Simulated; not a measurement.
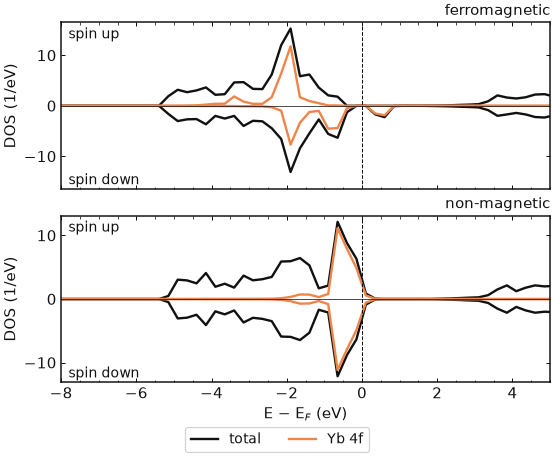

Spin-resolved densities of states of YbBi$_{2}$BrO$_{4}$, space group P4/mmm, 8 atoms in the cell, a database entry, rescaled, in two magnetic states on the same cell (spin down negative; each from its own Fermi level; a run without spin polarisation is drawn as two equal halves). Method: DFT with r2SCAN, PAW plane waves, spin-polarised, 6×6×3 k mesh, 500 eV cutoff, Fermi-Dirac smearing of 0.1 eV.

Question: How does the magnetic order change the electronic structure?

Answer: Ferromagnetic: net moment 1.0 μB, local moments 1.0 μB in all, gap 0.74 eV; non-magnetic: metal.

Question: Which of these states is lowest in energy?

Answer: The ferromagnetic one; the non-magnetic state lies 60 meV an atom higher. Other orders weren't compared here.

The atoms aren't at rest in this cell (largest force 0.5 eV/Å), so the relaxed material can differ. Spin-orbit coupling is left out, which matters for Bi and Yb.

Of two timed runs behind this (inputs of 8 atoms), the shorter took 49 s of wall time and the longer 78 s, on one thread of Intel Xeon 6975P-C (Granite Rapids). The hosts were shared, and the program was a development build.
